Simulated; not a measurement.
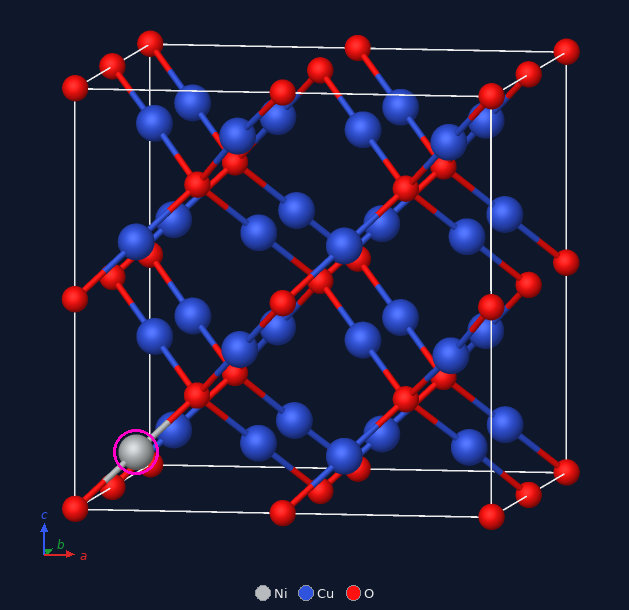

Ball-and-stick drawing of the structure, looking slightly off an axis. Lines trace the edges of the simulation cell.

The lattice constants are a = 8.52 Å, b = 8.52 Å, c = 8.52 Å, α = 90.00°, β = 90.00°, γ = 90.00°.

The composition is Cu$_{31}$NiO$_{16}$.

To which lattice type does it belong?

Answer. Rhombohedral (trigonal R) lattice; the crystal system is trigonal.

What element is marked by the ring, and how is it coordinated?

Answer. It is the only nickel atom in the cell, bonded to two O in a linear arrangement at about 1.8 Å.

What is Cu bonded to?

Answer. Each Cu has two O in a nearly linear arrangement at about 1.8 Å.

Is the bonded network molecular, chain-like, layered or three-dimensional?

Answer. The bonds build a three-dimensional framework.

It goes back to a structure as deposited in the Crystallography Open Database, repeated into a supercell with a point defect put in. The atoms were relaxed in a fixed cell with DFT, PBE, plane-wave PAW, scalar-relativistic.

Timing: a run of the calculation behind this (48 atoms in its input) took 6.1 min on 4 threads of Arm Neoverse V2, with a peak memory of 5.7 GiB. The host was shared, so the time is rough. The program was a development build.
